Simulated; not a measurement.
## InTe: 5 runs along one coordinate

System: InTe (Pm-3m, 2 atoms in the cell).
Method: Kohn-Sham DFT of a periodic cell, PBEsol, built-in PAW, no spin polarisation.

The 5 runs differ only in the geometry, by an even scaling of the cell at fixed fractional positions. The structure derives from a Materials Project entry.

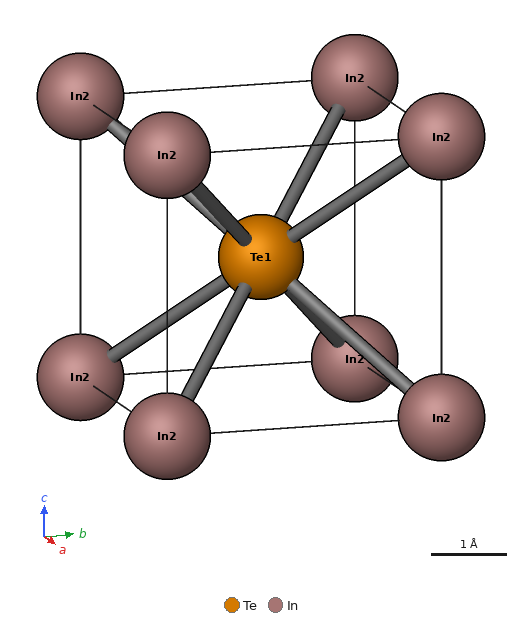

Figure 1. The structure of run 3 (ball-and-stick view of the cell of the calculation, seen slightly off an axis; atoms are numbered from 1 in the order of the input).

### Input of run 3
```yaml
crystal:
  lattice:
    - [3.8562991344, 0.0, 0.0]
    - [0.0, 3.8562991344, 0.0]
    - [0.0, 0.0, 3.8562991344]
  atoms:
    - { symbol: Te, position: [0.5, 0.5, 0.5] }
    - { symbol: In, position: [0.0, 0.0, 0.0] }
hamiltonian:
  xc: pbesol
  pseudopotentials: { kind: paw }
kpoints:
  mp_grid: { grid: [7, 7, 7] }
scf:
  occupations: { method: fermi_dirac, width: 0.05 }
output:
  forces: true
  stress: true
  eigenvalues: true
```

Command:
```bash
dft run input.yaml --threads 2 --pin off --max-ram 5632MiB --backend cpu --events-out ev --progress --plain --runs-dir out
```

Run 2 differs from it as follows:
```diff
-    - [3.8562991344, 0.0, 0.0]
-    - [0.0, 3.8562991344, 0.0]
-    - [0.0, 0.0, 3.8562991344]
+    - [3.8298852976, 0.0, 0.0]
+    - [0.0, 3.8298852976, 0.0]
+    - [0.0, 0.0, 3.8298852976]
```

### Results, with one run withheld

```tsv
run	volume per atom (Å³)	free energy per atom, from the lowest run given (meV)	pressure (GPa)
1	27.503	0.00	−0.69
2	28.088	?	?
3	28.674	9.67	−1.96
4	29.259	18.02	−2.62
5	29.844	28.74	−3.24
```

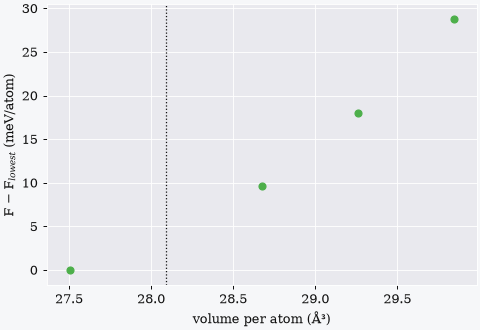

Figure 2. Free energy per atom of the runs given; the dotted line marks run 2.

What should run 2 give?

A quadratic polynomial in V^(−2/3) (the Birch–Murnaghan form), fitted to the 4 runs given, misses them by at most 0.08 meV per atom. With x = V^(−2/3) − 0.10644 Å⁻², it reads F = 11.205 − 5434.4 x + 6.2016e+05 x² (meV per atom). At run 2 it gives 3.49 meV per atom, and the run itself gives 3.69. The slope of the fit gives a pressure −dF/dV of −1.33 GPa there, and the run prints −1.32 GPa. The fit has no minimum inside this range.

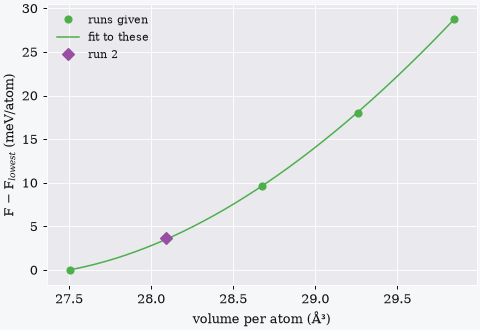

Figure 3. The fit and the withheld run.

### Output, shortened to warnings, some set-up lines, iterations and results (run 2)
```
Basis set: ecut = 420 eV, 1045 PW (Γ), exchange–correlation on 54×54×54 points (8 copies of the dense FFT grid, shifted against one another)
Symmetry: 48 space group operations
k-points: 20 of 343
Initial density: superposition of atomic densities (neutral atoms: chi_scale 0, normalization atom), corrected by the library's trained network
[...]
SCF iter   1: F=—  HF=-12427.086468 eV  |F-HF|=—  |Δ(HF+E_count)|=         —  Δρ=2.99e-3  dr2=8.38e-3  ethr=1.77e-3  ⟨swp⟩=6.5  Hψ=1992  notcnv=0
SCF iter   2: F=—  HF=-12427.081895 eV  |F-HF|=—  |Δ(HF+E_count)|=   4.57e-3  Δρ=1.04e-3  dr2=7.00e-4  ethr=2.89e-5  ⟨swp⟩=2.2  Hψ=714  notcnv=0
SCF iter   3: F=—  HF=-12427.081667 eV  |F-HF|=—  |Δ(HF+E_count)|=   2.27e-4  Δρ=3.74e-4  dr2=6.58e-5  ethr=2.41e-6  ⟨swp⟩=2.4  Hψ=688  notcnv=0
SCF iter   4: F=—  HF=-12427.081683 eV  |F-HF|=—  |Δ(HF+E_count)|=   1.56e-5  Δρ=1.54e-4  dr2=1.63e-5  ethr=2.27e-7  ⟨swp⟩=1.0  Hψ=380  notcnv=0
SCF iter   5: F=—  HF=-12427.081682 eV  |F-HF|=—  |Δ(HF+E_count)|=   1.44e-6  Δρ=2.74e-5  dr2=5.30e-7  ethr=5.63e-8  ⟨swp⟩=2.2  Hψ=551  notcnv=0
SCF iter   6: F=-12427.081682 eV  HF=-12427.081682 eV  |F-HF|=4.38e-9  |Δ(HF+E_count)|=   7.17e-9  Δρ=7.16e-6  dr2=2.16e-8  ethr=3.45e-10  ⟨swp⟩=6.5  Hψ=1817  notcnv=0
SCF 1 converged in 6 iterations: F = -12427.081682 eV  dr2 = 2.16e-8
SCF converged after 6 iterations
Free energy (F): -12427.081682 eV
Harris-Foulkes:  -12427.081682 eV  (|F-HF|=4.38e-9)
Internal energy: -12427.063304 eV  (E = F + TS)
E sigma→0 (E₀):  -12427.072493 eV
Entropy (-TS):   -0.018378 eV (-9.189 meV/atom)
Fermi energy:    10.097374 eV
--- Per-component energies (eV) ---
  E_band       = -261.270846
  E_kinetic    = 421.832529
  E_local      = -2164.147184  (includes V_loc(G=0)·N_el)
  E_nonlocal   = 60.000892
  E_hartree    = 1152.060094
  E_xc         = -337.295114
  E_vxc        = -204.371505  (∫ρ·V_xc dr)
  E_paw        = -8666.091649  (= ΣΔE_a)
  E_vpaw       = -678.710632  (= ΣTr[D̂ρ^β])
  E_aug_tail   = -0.000175  (compensation charges beyond the density's cutoff)
  E_ewald      = -2894.033413
  E_core_change = 0.610718  (= ΣΔE_core)
  E_smearing   = -0.018378  (= −TS)
  E_closure    = 0.000000  (closes the sum)
  Σ components = -12427.081682   (vs F -12427.081682, Δ=0.00e0)
--- Forces (eV/Å), atoms counted from 1 ---
  atom   1  Te     0.00000000     0.00000000     0.00000000
  atom   2  In     0.00000000     0.00000000    -0.00000000
  max |Σ_I F_I| component: 1.87e-29 eV/Å
--- Stress (GPa, compression-positive) ---
       -1.322940      -0.000000       0.000000
        0.000000      -1.322940       0.000000
       -0.000000       0.000000      -1.322940
  P = ⅓ Tr σ = -1.3229 GPa (-13.229 kbar)
```

Cost: 5 timed runs behind this (PBEsol single point; inputs of 2 atoms) took 1.6 to 1.9 s of wall time each (median 1.7 s), on 2 threads of Intel Xeon at 2.5 GHz (Skylake/Cascade Lake). The hosts were shared, so the times are rough. The program was a development build.
